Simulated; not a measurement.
**Geometry relaxation, with input and output: C16H (part 1 of 3)**

System: C16H (slab, 17 atoms in the cell).
Method: DFT r2SCAN, scalar-relativistic, plane waves, PAW, no spin polarisation.

The structure derives from a Materials Project entry. The input holds or restrains some coordinates. Figures and captions count atoms from 1; the log counts them from 0 in places.

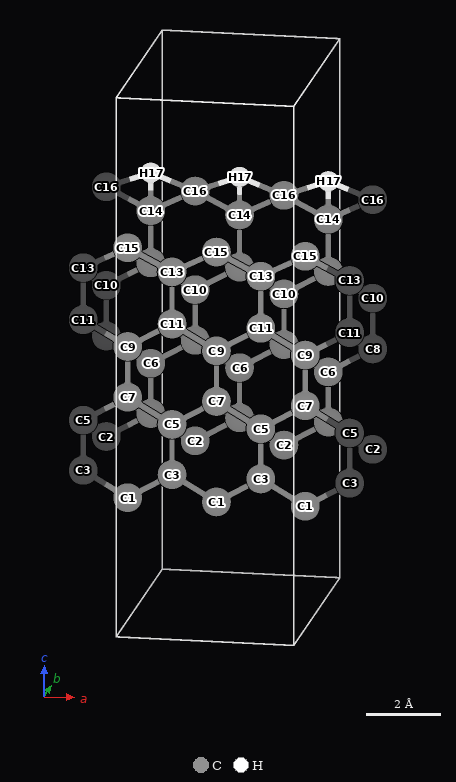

*The starting structure (ball-and-stick view of the 2 × 1 repeat of the cell, with the vacuum cut short, seen slightly off an axis; neighbours outside the cell are drawn fainter; atoms are numbered from 1 in the order of the input). An atom can appear more than once, as a periodic image.*

**The input**
```yaml
crystal:
  lattice:
    - [2.4557922028, 0.0, 0.0]
    - [0.0, 7.0404094286, 0.0]
    - [0.0, 0.0, 26.7981875914]
  atoms:
    - { symbol: C, position: [0.0, 0.25, 0.3171856294] }
    - { symbol: C, position: [0.5, 0.75, 0.3436398866] }
    - { symbol: C, position: [0.5, 0.25, 0.3436398866] }
    - { symbol: C, position: [0.0, 0.75, 0.3700941437] }
    - { symbol: C, position: [0.5, 0.25, 0.3965484008] }
    - { symbol: C, position: [0.0, 0.75, 0.4230026579] }
    - { symbol: C, position: [0.0, 0.25, 0.4230026579] }
    - { symbol: C, position: [0.5, 0.75, 0.4494569151] }
    - { symbol: C, position: [0.0, 0.25, 0.4764168343] }
    - { symbol: C, position: [0.5, 0.75, 0.5029263512] }
    - { symbol: C, position: [0.5, 0.25, 0.5023174894] }
    - { symbol: C, position: [0.0, 0.75, 0.528837409] }
    - { symbol: C, position: [0.5, 0.25, 0.5572515472] }
    - { symbol: C, position: [0.0, 0.75, 0.5838232343] }
    - { symbol: C, position: [0.0, 0.25, 0.5804301131] }
    - { symbol: C, position: [0.5, 0.75, 0.6067561535] }
    - { symbol: H, position: [0.0, 0.75, 0.6239214934] }
basis:
  ecutwfc: 500
kpoints:
  mp_grid: { grid: [12, 4, 1] }
hamiltonian:
  xc: r2scan
scf:
  occupations: { method: gaussian, width: 0.1 }
output:
  forces: true
  eigenvalues: true
  write_density: true
  write_potential: true
  elf: true
  volumetric_format: npy
relax:
  adjacent_minimum: "off"
  f_tol: 0.03
  max_steps: 70
  constraints: [{ sites: [0, 1, 2, 3, 4, 5, 6, 7] }]
efield:
  axis: 3
  dipole_correction: true
```

Launch command:
```bash
dft run input.yaml --threads 2 --pin off --max-ram 5120MiB --backend cpu --events-out ev --progress --plain --runs-dir out
```

**Log**
```
Engine: dft, x86_64-unknown-linux-gnu
Pseudopotentials: kind: paw
Pseudopotential: C, paw, valence charge 4, recommended cutoff 500 eV (meta_gga), C.paw
Pseudopotential: H, paw, valence charge 1, recommended cutoff 500 eV (meta_gga), H.paw
Functional definition: r2SCAN
  parameter k0 = 0.174
  parameter k1 = 0.065
  parameter a1 = 4.9479
  exchange = r2scan_x(k0 = k0, k1 = k1, a1 = a1)
  correlation = r2scan_c
Crystal: 17 atoms, lattice volume = 463.335 Å³
Basis set: ecut = 500 eV, 11845 PW (Γ), exchange–correlation on 72×216×800 points (64 copies of the dense FFT grid, shifted against one another)
Bands: 50, of which v1, the nominal top of the filled ones, is band 33 counted from 1 (32 counted from 0)
Symmetry: 4 space group operations
Space group: Pmm2 (ITA 25), of the structure as read, at distance tolerance 7.7e-5 Å
k-points: 21 of 48
Non-local potential: C, projectors of the file, l = 0: 2, l = 1: 2, l = 2: 1
Non-local potential: H, projectors of the file, l = 0: 2, l = 1: 1
PAW form: soft (Blöchl's): semilocal exchange-correlation on the pseudo side does not see the compensation charge
PAW frozen core: C, regenerated for the run's functional (the file was generated under x = pbe(κ = 0.804, μ = 0.2195149727645171), c = pbe(β = 0.06672455060314922))
PAW one-centre angular grid: C, 302 points (default); XC on 239 of its mesh's 2573 points in the sphere
PAW one-centre angular grid: H, 302 points (default); XC on 160 Gauss nodes
Initial density: superposition of atomic densities (neutral atoms: chi_scale 0, normalization atom), corrected by the library's trained network
Initial wavefunctions: pseudopotential atomic-orbital guess
Functional: x = r2scan, c = r2scan; τ floored in thin density (d = 2e-4 eV/Å³)
SCF iter   1: F=—  HF=-4026.720139 eV  |F-HF|=—  |Δ(HF+E_count)|=         —  Δρ=2.11e-2  dr2=1.17e1  dr2_τ=2.99e0  ethr=1.77e-3  p=0.089 e·Å  D=3.47e-2 V/Å  ΔV_dip=-0.93 eV  dr2_dipole=4.33e0  V_vac-E_F(+/−)=6.59/7.52 eV  ⟨swp⟩=12.2  Hψ=7188  notcnv=0  defer=137
efield: sawtooth ramp at fractional position 0.9206 (placed from the atoms, in the widest stretch of the axis that holds none; the zero of the levels goes with the place), width 0.1000; the density the first Hamiltonian is built on has a dipole p = 0.089 e·Å; the dipole correction subtracts the counter field D = 3.47e-2 V/Å, which shifts the + side's vacuum level by -0.93 eV against the − side's; the planar-averaged density in the ramp window peaks in size at 4.1e-5 e/Å³
preconditioner: auto → LDOS  [metal: Δε(μ)=0.017 eV  Ē_g=14.924 eV  σ=0.100 eV  W_gap=0.09  n_scr=60 (ndim 8)  ℏωp=13.9 eV  f_vac=0.611  D(μ)=7.40/eV (n_scr^D=40)  β→1.0]
SCF iter   2: F=—  HF=-4026.665211 eV  |F-HF|=—  |Δ(HF+E_count)|=   5.49e-2  Δρ=9.36e-3  dr2=9.95e-1  dr2_τ=6.34e-2  ethr=1.77e-3  p=0.081 e·Å  D=3.15e-2 V/Å  ΔV_dip=-0.84 eV  dr2_dipole=2.40e-2  V_vac-E_F(+/−)=6.39/7.24 eV  ⟨swp⟩=3.5  Hψ=2027  notcnv=0  defer=251
SCF iter   3: F=—  HF=-4026.658987 eV  |F-HF|=—  |Δ(HF+E_count)|=   6.22e-3  Δρ=9.75e-3  dr2=3.33e0  dr2_τ=6.38e-2  ethr=1.53e-3  p=0.108 e·Å  D=4.22e-2 V/Å  ΔV_dip=-1.13 eV  dr2_dipole=1.17e0  V_vac-E_F(+/−)=5.97/7.11 eV  ⟨swp⟩=2.5  Hψ=1284  notcnv=0  defer=217  recentre
SCF iter   4: F=—  HF=-4026.605942 eV  |F-HF|=—  |Δ(HF+E_count)|=   5.30e-2  Δρ=6.88e-3  dr2=8.15e-1  dr2_τ=1.09e-2  ethr=1.53e-3  p=0.087 e·Å  D=3.41e-2 V/Å  ΔV_dip=-0.91 eV  dr2_dipole=2.10e-1  V_vac-E_F(+/−)=6.16/7.07 eV  ⟨swp⟩=2.0  Hψ=1181  notcnv=0  defer=216
SCF iter   5: F=—  HF=-4026.588106 eV  |F-HF|=—  |Δ(HF+E_count)|=   1.78e-2  Δρ=6.10e-3  dr2=1.01e0  dr2_τ=1.49e-2  ethr=1.25e-3  p=0.094 e·Å  D=3.67e-2 V/Å  ΔV_dip=-0.98 eV  dr2_dipole=3.25e-1  V_vac-E_F(+/−)=5.95/6.94 eV  ⟨swp⟩=1.6  Hψ=984  notcnv=0  defer=216
SCF iter   6: F=—  HF=-4026.565219 eV  |F-HF|=—  |Δ(HF+E_count)|=   2.29e-2  Δρ=1.77e-3  dr2=6.37e-2  dr2_τ=2.61e-3  ethr=1.25e-3  p=0.086 e·Å  D=3.38e-2 V/Å  ΔV_dip=-0.90 eV  dr2_dipole=1.38e-2  V_vac-E_F(+/−)=5.99/6.89 eV  ⟨swp⟩=1.5  Hψ=1108  notcnv=0  defer=215
SCF iter   7: F=—  HF=-4026.562351 eV  |F-HF|=—  |Δ(HF+E_count)|=   2.87e-3  Δρ=1.16e-3  dr2=2.75e-2  dr2_τ=5.28e-4  ethr=9.79e-5  p=0.082 e·Å  D=3.21e-2 V/Å  ΔV_dip=-0.86 eV  dr2_dipole=8.04e-3  V_vac-E_F(+/−)=6.00/6.86 eV  ⟨swp⟩=2.0  Hψ=1093  notcnv=0  defer=216
SCF iter   8: F=—  HF=-4026.561573 eV  |F-HF|=—  |Δ(HF+E_count)|=   7.78e-4  Δρ=5.29e-4  dr2=3.23e-3  dr2_τ=1.25e-4  ethr=4.24e-5  p=0.084 e·Å  D=3.29e-2 V/Å  ΔV_dip=-0.88 eV  dr2_dipole=1.60e-4  V_vac-E_F(+/−)=6.00/6.88 eV  ⟨swp⟩=1.0  Hψ=911  notcnv=0  defer=216
SCF iter   9: F=—  HF=-4026.561528 eV  |F-HF|=—  |Δ(HF+E_count)|=   4.48e-5  Δρ=5.71e-4  dr2=9.15e-3  dr2_τ=9.19e-5  ethr=4.96e-6  p=0.086 e·Å  D=3.36e-2 V/Å  ΔV_dip=-0.90 eV  dr2_dipole=2.59e-3  V_vac-E_F(+/−)=6.00/6.90 eV  ⟨swp⟩=2.0  Hψ=1259  notcnv=0  defer=216  recentre
SCF iter  10: F=—  HF=-4026.561458 eV  |F-HF|=—  |Δ(HF+E_count)|=   7.01e-5  Δρ=3.76e-4  dr2=1.50e-3  dr2_τ=8.15e-6  ethr=4.96e-6  p=0.085 e·Å  D=3.32e-2 V/Å  ΔV_dip=-0.89 eV  dr2_dipole=5.53e-5  V_vac-E_F(+/−)=6.01/6.90 eV  ⟨swp⟩=1.0  Hψ=832  notcnv=0  defer=216
SCF iter  11: F=—  HF=-4026.561369 eV  |F-HF|=—  |Δ(HF+E_count)|=   8.91e-5  Δρ=2.11e-4  dr2=8.38e-4  dr2_τ=7.35e-6  ethr=2.30e-6  p=0.086 e·Å  D=3.36e-2 V/Å  ΔV_dip=-0.90 eV  dr2_dipole=2.54e-4  V_vac-E_F(+/−)=6.02/6.92 eV  ⟨swp⟩=2.0  Hψ=1039  notcnv=0  defer=216
SCF iter  12: F=—  HF=-4026.561342 eV  |F-HF|=—  |Δ(HF+E_count)|=   2.62e-5  Δρ=6.67e-5  dr2=6.94e-5  dr2_τ=1.72e-6  ethr=1.29e-6  p=0.087 e·Å  D=3.41e-2 V/Å  ΔV_dip=-0.91 eV  dr2_dipole=1.35e-5  V_vac-E_F(+/−)=6.03/6.94 eV  ⟨swp⟩=1.2  Hψ=838  notcnv=0  defer=216
SCF iter  13: F=-4026.561334 eV  HF=-4026.561345 eV  |F-HF|=1.09e-5  |Δ(HF+E_count)|=   2.82e-6  Δρ=3.67e-5  dr2=1.34e-5  dr2_τ=1.28e-7  ethr=3.46e-8  p=0.088 e·Å  D=3.42e-2 V/Å  ΔV_dip=-0.92 eV  dr2_dipole=1.84e-6  V_vac-E_F(+/−)=6.03/6.94 eV  ⟨swp⟩=31.0  Hψ=12119  notcnv=0
SCF 1 converged in 13 iterations: F = -4026.561334 eV  dr2 = 1.34e-5
  greatest PAW one-centre occupation: 0.717 electrons in one spin orbital (limit 2), on the C atom at site 14 (counted from 0), in its partial waves of l = 0
relax step   1: F+E_penalty+E_count = -4026.56133438 eV  Δ(F+E_penalty+E_count) = +0.000e0 eV  max|allowed force component| = 1.104e1 eV/Å  Δτ_max = 0.0000 Å  (13 SCF iters, dr2 threshold 2.25e-5 eV, accepted)
Initial density: handed on by an earlier stage of this run
Initial wavefunctions: those handed on with the density
iter 1 solved again at ethr=7.39e-4 eV; its pass at ethr=3.10e-3 eV (dr2=4.80e-1 eV) is discarded
SCF iter   1: F=—  HF=-4027.610170 eV  |F-HF|=—  |Δ(HF+E_count)|=         —  Δρ=5.44e-3  dr2=4.92e-1  dr2_τ=6.47e-2  ethr=7.39e-4  p=0.088 e·Å  D=3.42e-2 V/Å  ΔV_dip=-0.92 eV  dr2_dipole=1.34e-1  V_vac-E_F(+/−)=6.01/6.93 eV  ⟨swp⟩=1.0  Hψ=3843  notcnv=0  defer=149
efield: sawtooth ramp at fractional position 0.9206 (handed on by an earlier solve), width 0.1000; the density the first Hamiltonian is built on has a dipole p = 0.088 e·Å; the dipole correction subtracts the counter field D = 3.42e-2 V/Å, which shifts the + side's vacuum level by -0.92 eV against the − side's; the planar-averaged density in the ramp window peaks in size at 2.1e-7 e/Å³
preconditioner: auto → LDOS  [metal: Δε(μ)=0.016 eV  Ē_g=14.862 eV  σ=0.100 eV  W_gap=0.09  n_scr=60 (ndim 8)  ℏωp=13.9 eV  f_vac=0.614  D(μ)=8.70/eV (n_scr^D=46)  β→1.0]
SCF iter   2: F=—  HF=-4027.962805 eV  |F-HF|=—  |Δ(HF+E_count)|=   3.53e-1  Δρ=1.23e-2  dr2=5.47e0  dr2_τ=7.51e-2  ethr=7.39e-4  p=0.143 e·Å  D=5.59e-2 V/Å  ΔV_dip=-1.50 eV  dr2_dipole=1.87e0  V_vac-E_F(+/−)=5.52/7.01 eV  ⟨swp⟩=3.6  Hψ=2119  notcnv=0  defer=160  recentre
SCF iter   3: F=—  HF=-4027.561736 eV  |F-HF|=—  |Δ(HF+E_count)|=   4.01e-1  Δρ=2.46e-3  dr2=6.45e-2  dr2_τ=5.37e-4  ethr=7.39e-4  p=0.101 e·Å  D=3.95e-2 V/Å  ΔV_dip=-1.06 eV  dr2_dipole=1.54e-2  V_vac-E_F(+/−)=5.88/6.94 eV  ⟨swp⟩=2.6  Hψ=1900  notcnv=0  defer=204
SCF iter   4: F=—  HF=-4027.567337 eV  |F-HF|=—  |Δ(HF+E_count)|=   5.60e-3  Δρ=3.24e-3  dr2=3.27e-1  dr2_τ=3.82e-3  ethr=9.92e-5  p=0.114 e·Å  D=4.47e-2 V/Å  ΔV_dip=-1.20 eV  dr2_dipole=1.11e-1  V_vac-E_F(+/−)=5.77/6.97 eV  ⟨swp⟩=1.9  Hψ=1263  notcnv=0  defer=207  recentre
SCF iter   5: F=—  HF=-4027.568123 eV  |F-HF|=—  |Δ(HF+E_count)|=   7.86e-4  Δρ=2.74e-3  dr2=2.19e-1  dr2_τ=2.33e-3  ethr=9.92e-5  p=0.108 e·Å  D=4.22e-2 V/Å  ΔV_dip=-1.13 eV  dr2_dipole=7.31e-2  V_vac-E_F(+/−)=5.80/6.93 eV  ⟨swp⟩=1.7  Hψ=979  notcnv=0  defer=207
SCF iter   6: F=—  HF=-4027.562840 eV  |F-HF|=—  |Δ(HF+E_count)|=   5.28e-3  Δρ=3.55e-4  dr2=3.97e-3  dr2_τ=5.71e-5  ethr=9.92e-5  p=0.113 e·Å  D=4.41e-2 V/Å  ΔV_dip=-1.18 eV  dr2_dipole=1.28e-3  V_vac-E_F(+/−)=5.77/6.95 eV  ⟨swp⟩=1.2  Hψ=1071  notcnv=0  defer=205
SCF iter   7: F=—  HF=-4027.562835 eV  |F-HF|=—  |Δ(HF+E_count)|=   5.45e-6  Δρ=8.20e-5  dr2=1.60e-4  dr2_τ=2.81e-6  ethr=6.11e-6  p=0.113 e·Å  D=4.43e-2 V/Å  ΔV_dip=-1.19 eV  dr2_dipole=4.82e-5  V_vac-E_F(+/−)=5.76/6.95 eV  ⟨swp⟩=1.8  Hψ=1065  notcnv=0  defer=203
SCF iter   8: F=—  HF=-4027.562852 eV  |F-HF|=—  |Δ(HF+E_count)|=   1.77e-5  Δρ=1.92e-4  dr2=1.26e-3  dr2_τ=1.21e-5  ethr=2.46e-7  p=0.114 e·Å  D=4.44e-2 V/Å  ΔV_dip=-1.19 eV  dr2_dipole=4.27e-4  V_vac-E_F(+/−)=5.76/6.95 eV  ⟨swp⟩=2.0  Hψ=1219  notcnv=0  defer=203
SCF iter   9: F=-4027.562796 eV  HF=-4027.562836 eV  |F-HF|=3.94e-5  |Δ(HF+E_count)|=   1.66e-5  Δρ=3.58e-5  dr2=3.32e-5  dr2_τ=2.29e-7  ethr=1.54e-7  p=0.114 e·Å  D=4.44e-2 V/Å  ΔV_dip=-1.19 eV  dr2_dipole=9.65e-6  V_vac-E_F(+/−)=5.76/6.95 eV  ⟨swp⟩=28.0  Hψ=10791  notcnv=0
SCF 2 converged in 9 iterations: F = -4027.562796 eV  dr2 = 3.32e-5
[... from here on the iterations of each SCF are left out, up to the last one ...]
relax step   2: F+E_penalty+E_count = -4027.56279625 eV  Δ(F+E_penalty+E_count) = -1.001e0 eV  max|allowed force component| = 6.481e0 eV/Å  Δτ_max = 0.1425 Å  (9 SCF iters, dr2 threshold 1.00e-4 eV, accepted)
efield: sawtooth ramp at fractional position 0.9206 (handed on by an earlier solve), width 0.1000; the density the first Hamiltonian is built on has a dipole p = 0.114 e·Å; the dipole correction subtracts the counter field D = 4.44e-2 V/Å, which shifts the + side's vacuum level by -1.19 eV against the − side's; the planar-averaged density in the ramp window peaks in size at 3.3e-7 e/Å³
preconditioner: auto → LDOS  [metal: Δε(μ)=0.010 eV  Ē_g=14.735 eV  σ=0.100 eV  W_gap=0.06  n_scr=60 (ndim 8)  ℏωp=13.9 eV  f_vac=0.612  D(μ)=8.85/eV (n_scr^D=50)  β→1.0]
SCF 3 converged in 10 iterations: F = -4028.327854 eV  dr2 = 9.91e-6
```

Cost: the r2SCAN relaxation behind this (17 atoms in its input) took 7.3 min on 2 threads of Intel Xeon Platinum 8259CL (Skylake/Cascade Lake), with a peak memory of 1.7 GiB. The host was shared with other jobs. The program was a development build.
